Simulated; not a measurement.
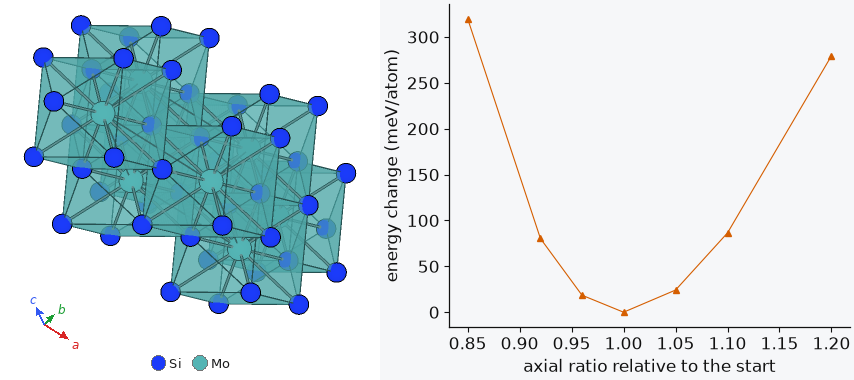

Computed with an electronic-structure code: deformation of a crystal at fixed volume, lengths along the axis scaled against those across it, fractional coordinates fixed, by plane-wave density functional theory with PAW datasets, free energies less that of the undisturbed cell; scalar-relativistic. Level: PBE, no spin polarisation.

- wave cutoff: 420 eV
- k mesh: 22×22×22
- occupations: Gaussian
- smearing width: 0.15 eV
- k shift: (0, 0, 0) (mesh steps)
- start: relaxed
- path: tetragonal
- axis direction: (0, 0, 1) (Cartesian unit vector)

The given structure:
```
CELL_PARAMETERS angstrom
-1.60842 1.60842 3.93651
1.60842 -1.60842 3.93651
1.60842 1.60842 -3.93651
ATOMIC_POSITIONS crystal
Si 0.33510 0.33510 0.00000
Si 0.66490 0.66490 0.00000
Mo 0.00000 0.00000 0.00000
```

Caption: Energy change against relative axial ratio for Si₂Mo, space group I4/mmm (No. 139). The cell is drawn beside the plot.

The energy change is 320 meV/atom at relative axial ratio 0.85 and 280 meV/atom at 1.20; the lowest computed point is at relative axial ratio 1.00 (0 meV/atom).

Limits of the calculation: the atomic fractions, and in a volume scan the shape, are frozen while scaling, which makes layered, chain and framework solids too stiff.

Cost: 7 of the runs behind this (PBE single point; inputs of 3 atoms) needed 21 to 32 s of wall time each (median 24 s), on one thread of Arm Neoverse V2. Launch command: `dft run input.yaml --threads 1 --pin off --max-ram 2560MiB --backend cpu --events-out ev --progress --plain --runs-dir out`. The hosts were shared, and the program was a development build.
